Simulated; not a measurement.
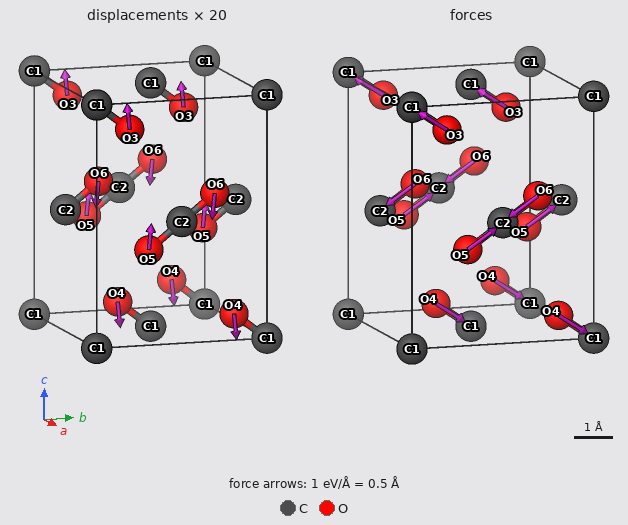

Left: crystalline CO2 (set up in Cmce) in its unrelaxed database cell, with purple arrows for the displacements applied to it (without the part that the change of the cell carries along). Right: the displaced structure with the computed forces. Besides, the cell is strained by +6.7 % along b, +2.0 % along a, −0.6 % along c (volume +8.2 %). Style: ball-and-stick. Shown: the conventional cell (2 times the calculation's cell), slightly off an axis. Lengths and directions refer to the drawn axes.

Computed with DFT PBE, scalar-relativistic, plane waves, PAW. Set-up: plane-wave cutoff 420 eV; k-point mesh 6 × 6 × 4; occupations gaussian; smearing width 0.02 eV; no spin polarisation.

### How do the forces relate to the distortion?

The O atoms are displaced by 0.04 Å relative to the cell: O4 0.04 Å roughly along −c. No relaxation follows. Among the bonded contacts that change: C–O 1.167 → 1.190 Å. The space group stays Cmce (No. 64). Energy change: +3.3 meV per atom. Pressure: 2.7 GPa before, −4.3 GPa after. The principal stresses (compression positive) are 1.8 GPa along a, −4.0 GPa along c, −10.7 GPa along b. The largest forces, 2 eV/Å, act on O3, O4, O5 and O6; on O3 it points along [0 −2 1]. The forces point along the displacements, not back (cosine 0.63). The gap on the k-mesh goes from 6.64 to 6.31 eV.

Run times: of two timed runs behind this (PBE single point; inputs of 6 atoms), the shorter took 3.3 s of wall time and the longer 3.4 s, on one thread (processor not recorded). The program was a development build.
